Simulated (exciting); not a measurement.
## Hf: 7 runs along one coordinate

System: Hf (1 atom in the cell).
Method: Kohn-Sham DFT of a periodic cell, PBE, all-electron LAPW+lo, shipped species files, no spin polarisation (exciting sodium).

The 7 runs differ only in the geometry, by an even scaling of the cell at fixed fractional positions. The structure derives from an entry of the Crystallography Open Database.

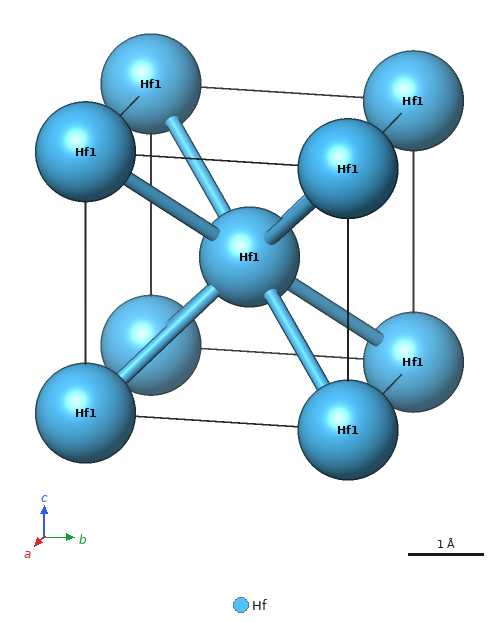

Figure 1. The structure of run 4 (ball-and-stick view of the cell 2 times as large as that of the calculation, set on its symmetry axes, seen slightly off an axis; atoms are numbered from 1 in the order of the input).

## Input of run 4
```
<input>
  <title>Hf</title>
  <structure speciespath="./" tshift="false">
    <crystal scale="1">
      <basevect>-3.410955654950 3.410955654950 3.410955654950</basevect>
      <basevect>3.410955654950 -3.410955654950 3.410955654950</basevect>
      <basevect>3.410955654950 3.410955654950 -3.410955654950</basevect>
    </crystal>
    <species speciesfile="Hf.xml" rmt="2.3">
      <atom coord="0.000000000000 0.000000000000 0.000000000000"/>
    </species>
  </structure>
  <groundstate do="fromscratch" ngridk="10 10 10" rgkmax="9" gmaxvr="14" lmaxapw="10" lmaxmat="10" lmaxvr="8" xctype="GGA_PBE" stype="Fermi Dirac" swidth="0.00183747" nempty="12" ValenceRelativity="iora*" epsengy="1e-05" epspot="1e-05" maxscl="60" tforce="true" outputlevel="normal"/>
</input>
```

Command:
```bash
OMP_NUM_THREADS=1 exciting_smp
```

Lattice vectors (Å) and fractional positions of run 4:
```
  -1.805000    1.805000    1.805000
   1.805000   -1.805000    1.805000
   1.805000    1.805000   -1.805000
Hf  0.000000  0.000000  0.000000
```

Run 2 has the same physical settings and fractional positions; its lattice vectors (Å) are:
```
  -1.780605    1.780605    1.780605
   1.780605   -1.780605    1.780605
   1.780605    1.780605   -1.780605
```

## Results, with one run withheld

```tsv
run	volume per atom (Å³)	free energy per atom, from the lowest run given (meV)
1	22.112	0.00
2	22.582	?
3	23.052	7.29
4	23.523	19.22
5	23.993	36.42
6	24.464	58.22
7	24.934	83.30
```

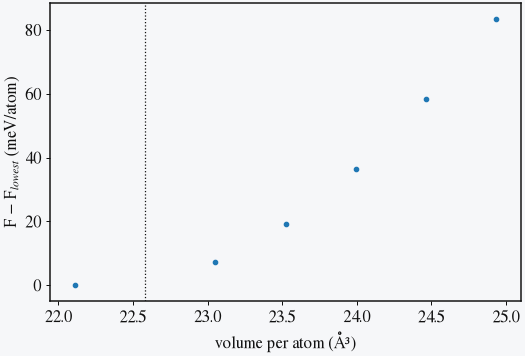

Figure 2. Free energy per atom of the runs given; the dotted line marks run 2.

Fit the runs given and predict run 2.

A cubic polynomial in V^(−2/3) (the Birch–Murnaghan form), fitted to the 6 runs given, misses them by at most 0.20 meV per atom. With x = V^(−2/3) − 0.12137 Å⁻², it reads F = 23.551 − 9990.8 x + 1.0207e+06 x² + 2.6457e+06 x³ (meV per atom). At run 2 it gives 0.48 meV per atom, and the run itself gives 0.43. The fit has its minimum at 22.312 Å³ per atom, where V d²F/dV² gives 108 GPa: the bulk modulus at this level, since symmetry fixes the shape and the positions.

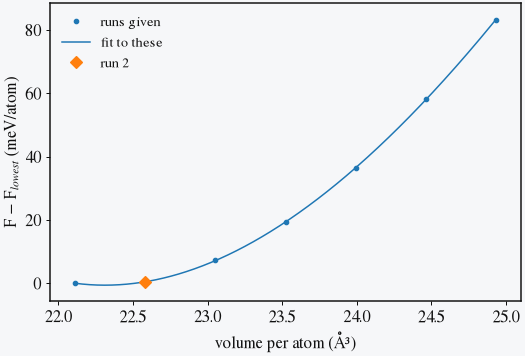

Figure 3. The fit and the withheld run.

## Some lines of the output (run 2)
```
[...]
 DOS at Fermi energy (states/Ha/cell)       :        44.35839696
 Absolute change in total energy   (target) :  0.512323E-03  ( 0.100000E-04)
 Total energy                               :    -15097.82749630
 Fermi energy                               :         0.37920382
 DOS at Fermi energy (states/Ha/cell)       :        44.35838616
 Absolute change in total energy   (target) :  0.154485E-04  ( 0.100000E-04)
 Total energy                               :    -15097.82748963
 DOS at Fermi energy (states/Ha/cell)       :        44.35838910
 Absolute change in total energy   (target) :  0.666243E-05  ( 0.100000E-04)
 Total energy                               :    -15097.82748952
 DOS at Fermi energy (states/Ha/cell)       :        44.35839328
 Absolute change in total energy   (target) :  0.118298E-06  ( 0.100000E-04)
 Total energy                               :    -15097.82749025
 DOS at Fermi energy (states/Ha/cell)       :        44.35839018
```

Notes: Spin–orbit coupling is left out, which matters for Hf.

Wall times: PBE equation of state (6 runs), 31 to 36 s each; PBE single point, 33 s. They ran on one thread of Arm Neoverse V1. Each time covers all that its run computed. The hosts were shared with other jobs.
